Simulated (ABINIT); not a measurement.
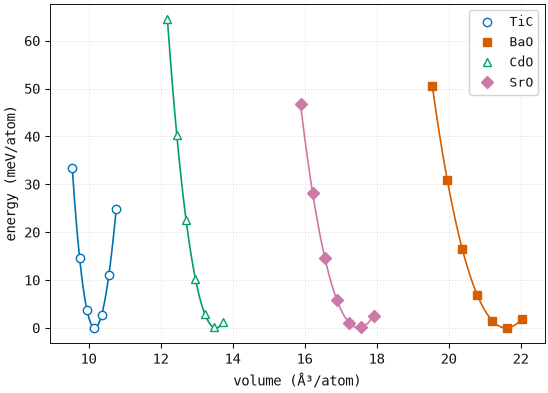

The figure shows the energy against volume, with one curve for each compound, for BaO, CdO, SrO and TiC (all in space group Fm-3m (No. 225)).

Method: plane-wave DFT, no spin polarisation; energies at scaled volumes of the given cell, shape and fractions fixed, counted from the fit's minimum, third-order Birch-Murnaghan fit (ABINIT 10.8.3). Level: PBE.

- occupations: Fermi–Dirac
- smearing width: 0.05 eV
- potentials: PseudoDojo NC SR PBE v0.5 stringent

Settings that differ: TiC: wave cutoff 1140 eV, k mesh 11×11×11; BaO: wave cutoff 1250 eV, k mesh 8×8×8; CdO: wave cutoff 1630 eV, k mesh 8×8×8; SrO: wave cutoff 1250 eV, k mesh 9×9×9.

> Order the curves by fitted equilibrium volume, smallest first.

TiC 10.173, CdO 13.538, SrO 17.499, BaO 21.597 Å³/atom.

> Order the curves by fitted bulk modulus, smallest first.

BaO 69.3, SrO 84.7, CdO 126.1, TiC 250.9 GPa.

Note: pressures at fixed basis lie under the slope of the energies.

The computed values:

TiC:
```csv
volume (Å³/atom),energy (meV/atom)
9.55,33.33
9.75,14.64
9.95,3.78
10.16,0.02
10.36,2.65
10.56,11.09
10.77,24.76
```

BaO:
```csv
volume (Å³/atom),energy (meV/atom)
19.55,50.51
19.96,30.85
20.38,16.49
20.80,6.87
21.21,1.53
21.63,0.01
22.04,1.93
```

CdO:
```csv
volume (Å³/atom),energy (meV/atom)
12.19,64.50
12.45,40.38
12.71,22.51
12.97,10.21
13.23,2.90
13.49,0.08
13.75,1.24
```

SrO:
```csv
volume (Å³/atom),energy (meV/atom)
15.89,46.82
16.23,28.14
16.56,14.63
16.90,5.76
17.24,1.05
17.58,0.09
17.92,2.50
```

Run times: 4 timed runs behind this (PBE equation of state; inputs of 2 atoms) took 4.6 to 6.9 min of wall time each, on one thread of Arm Neoverse V1 or Arm Neoverse V2. Launch command: `abinit run.abi > log 2>&1`. The hosts were shared with other jobs.
